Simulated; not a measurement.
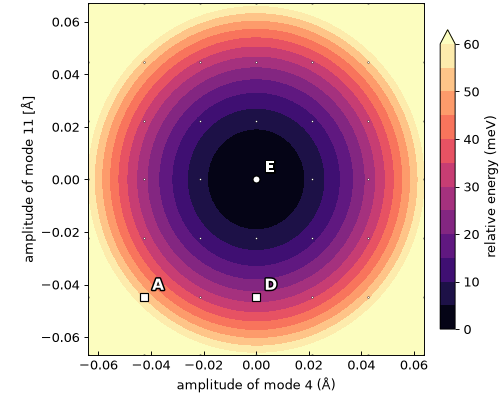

HfN (Fm-3m, No. 225; 4 atoms in the cell). The energy is mapped over two normal modes frozen in (zone-centre modes of the 4-atom cell of this scan, which folds in the wave vector (0, 1/2, 1/2) of the primitive cell). First axis: amplitude of mode 4 (147 cm⁻¹), largest displacement. Second axis: amplitude of mode 11 (507 cm⁻¹), largest displacement. Nothing is relaxed (the cell and all other modes fixed). The grid has 7 × 7 points; 25 points were computed and 24 follow by symmetry. Points are written as (first, second). All energies are given in meV per cell relative to the lowest grid point. These are results of DFT PBEsol, scalar-relativistic, plane waves, PAW, not measurements. Settings: cutoff 520 eV, k-mesh 14×14×10 in the order of the run's cell vectors, gaussian smearing 0.15 eV, no spin polarisation.

The picture shows filled contours, dots at the grid points, one colour for all values above the top of the scale, lettered points. Between grid points the surface is interpolated.

Question: Is E the lowest point of the computed grid?

Answer: Yes. E, at (0.000 Å, 0.000 Å), has the lowest energy of the grid.

Question: What kind of point is each of A, D, E: minimum, saddle, maximum or slope?

Answer: A: on a slope; D: on a slope; E: minimum. (In these two coordinates alone; a stationary point may lie a little off the grid point.)

PAW datasets: the set soft_1.

Time and hardware: the run behind this (4 atoms in its input) took 16 min on 2 threads of Arm Neoverse N1. Launch command: `dft run input.yaml --threads 2 --pin off --max-ram 4096MiB --backend cpu --events-out ev --progress --plain --runs-dir out`. The host was shared, and the program was a development build.
